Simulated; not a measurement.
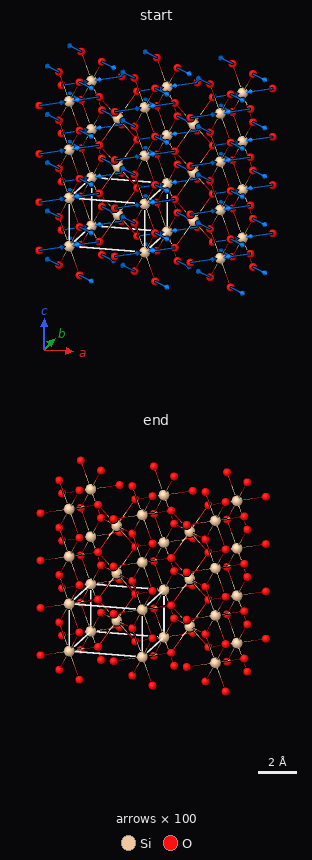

The structure of a crystal of SiO2 (set up in P4_2/mnm) before (top) and after (bottom) a relaxation, at one scale. The blue arrows give the displacements (the part carried along by the change of the cell is left out), magnified 100 times.

The picture is a ball-and-stick view of the cell of the calculation, repeated 2 × 1 × 3 with one cell outlined, seen slightly off an axis.

The run lets cell and atoms move.

Theory: Kohn-Sham DFT of a periodic cell, PBEsol, built-in PAW.

The input:
```yaml
crystal:
  lattice:
    - [4.233169, 0.0, 0.0]
    - [0.0, 4.233169, 0.0]
    - [0.0, 0.0, 2.693495]
  atoms:
    - { symbol: Si, position: [0.0, 0.0, 0.0] }
    - { symbol: Si, position: [0.5, 0.5, 0.5] }
    - { symbol: O, position: [0.806839, 0.193161, 0.5] }
    - { symbol: O, position: [0.306839, 0.306839, 0.0] }
    - { symbol: O, position: [0.193161, 0.806839, 0.5] }
    - { symbol: O, position: [0.693161, 0.693161, 0.0] }
hamiltonian:
  xc: pbesol
  pseudopotentials: { kind: paw }
kpoints:
  mp_grid: { grid: [6, 6, 10] }
scf:
  occupations: { method: fermi_dirac, width: 0.05 }
output:
  forces: true
  stress: true
  eigenvalues: true
relax:
  f_tol: 0.01
  max_steps: 40
  cell: { stress_tol: 0.05, p_target: 20.0 }
```

Launched with:
```bash
dft run input.yaml --threads 2 --pin off --max-ram 5632MiB --backend cpu --events-out ev --progress --plain --runs-dir out
```

Describe what moved and what it gained.

Answer. The largest moves relative to the cell, 0.017 Å, are those of O atoms. Si stays in place. Cell: a = b 4.233 → 4.097 Å (−3.2 %), c 2.693 → 2.644 Å (−1.9 %). Volume −8.1 %. Near-neighbour distances that change, for instance: O–Si 1.837 → 1.761 Å, O–Si 1.775 → 1.743 Å. The space group stays P4_2/mnm (No. 136). The energy rises by 23.1 meV per atom in 7 accepted moves (9 points after the start). With the target pressure of 20 GPa, the enthalpy E + pV changes by −58.0 meV per atom. The largest force component goes from 0.029 to 0.00016 eV/Å. Pressure: −6.65 GPa at the start and 19.98 GPa at the end. At 2 points the geometry stayed and the basis and grid were re-selected for the new cell (energy shift of 2.8 meV per atom at most each time). Cost: 15 s on 2 threads of Intel(R) Xeon(R) Platinum 8488C (Sapphire Rapids) (shared host), peak memory 0.42 GiB.
